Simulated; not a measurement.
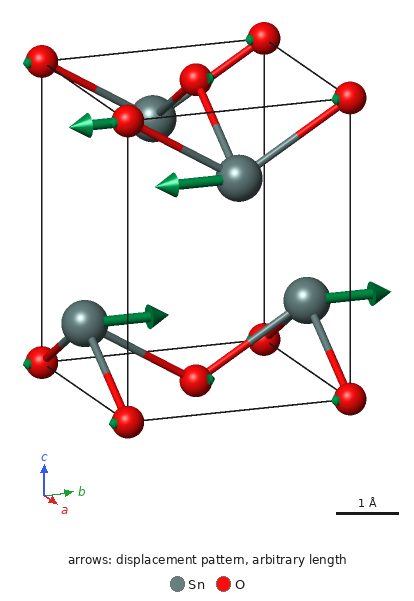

The lowest optical mode of solid SnO, space group P4/nmm (No. 129), at the zone centre. The green arrows give the relative displacements of the atoms. Style: ball-and-stick. Shown: the cell of the calculation, slightly off an axis.

Theory: DFT PBE, scalar-relativistic, plane waves, PAW. Set-up: plane-wave cutoff 420 eV; k-point mesh 10 × 10 × 8; occupations fixed; no spin polarisation.

Frequencies are those without the non-analytic (LO–TO) term.

Is the structure stable against all modes at this point?

Answer. Yes: this softest mode has a real frequency, and so have all others here. That speaks for this wave vector alone: the rest of the zone isn't judged here. This is the E_g mode (doubly degenerate; one member of the set is drawn) at 3.13 THz, the lowest optical level, Raman-active by symmetry. All motion is along b; atoms of one kind move against one another, with no net shift of any sublattice.

Limits of the set-up: without a dispersion correction the spacing of layers or molecules that only dispersion holds together is unreliable.

The PBE phonon run behind this took 23 min of wall time on one thread of AMD EPYC 7R43 (Zen 3), with a peak memory of 2.1 GiB. The command was `dft run input.yaml --threads 1 --pin off --max-ram 3072MiB --backend cpu --events-out ev --progress --plain --runs-dir out`. The host was shared, so the time is rough. The program was a development build.
